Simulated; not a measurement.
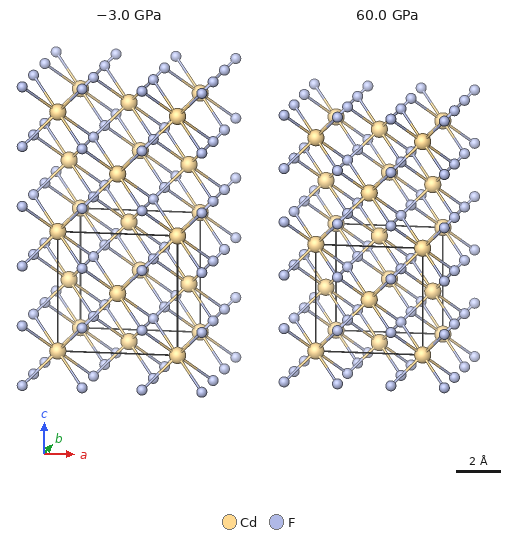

Solid CdF2 (set up in Fm-3m), relaxed (cell and atoms) at several target pressures. The picture shows the first and the last member. The picture is a ball-and-stick view of the conventional cell (4 times the calculation's cell), repeated 1 × 1 × 2 with one cell outlined, seen slightly off an axis. Lengths and directions refer to the drawn axes.

Computed with an electronic-structure code: DFT PBE, scalar-relativistic, plane waves, PAW. (plane-wave cutoff 420 eV; k-point mesh 8 × 8 × 8; occupations gaussian; smearing width 0.02 eV; no spin polarisation; cell and atoms relaxed; force threshold 0.008 eV/Å)

| pressure (GPa) | volume (Å³/atom) | a (Å) | band gap (eV) |
| --- | --- | --- | --- |
| −3.0 | 14.204 | 5.545 | 2.79 |
| 0.0 | 13.725 | 5.481 | 2.92 |
| 3.0 | 13.321 | 5.427 | 3.02 |
| 8.0 | 12.772 | 5.352 | 3.17 |
| 15.0 | ? | ? | ? |
| 30.0 | 11.250 | 5.130 | 3.64 |
| 60.0 | 10.096 | 4.948 | 4.05 |

Fill in the missing row.

Murnaghan's form V = V₀(1 + B′P/B₀)^(−1/B′), with V₀ = 13.725 Å³ from the row at zero pressure, fits the other rows with B₀ = 95.3 GPa and B′ = 4.24 (largest miss 0.013 Å³). At 15.0 GPa it gives 13.725 × (1 + 4.24 × 15.0/95.3)^(−1/4.24) = 12.166 Å³ per atom. The calculation gives 12.166 Å³/atom (a = 5.266 Å). The estimate is right to the digits shown. For the gap a parabola through the rows 0.0, 3.0, 8.0 gives 3.35 eV, and the calculation 3.35 eV (semilocal gaps, lower than measured ones as a rule). From the first member to the last: Cd–F 2.401 → 2.143 Å.

The whole series:

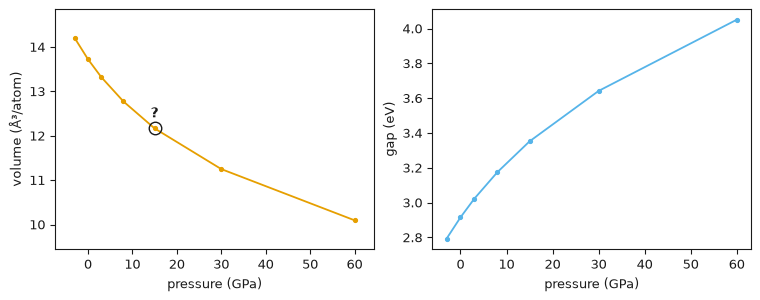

Whether another phase lies lower wasn't checked.

Run times: 7 of the runs behind this (inputs of 3 atoms) needed 3.8 to 7.8 s of wall time each (median 4.8 s), on one thread of Arm Neoverse V1 or Intel Xeon 6975P-C (Granite Rapids). Among them: PBE cell relaxation, 7.2 s. Launch command: `dft run input.yaml --threads 1 --pin off --max-ram 2560MiB --backend cpu --events-out ev --progress --plain --runs-dir out`. The hosts were shared, and the program was a development build.
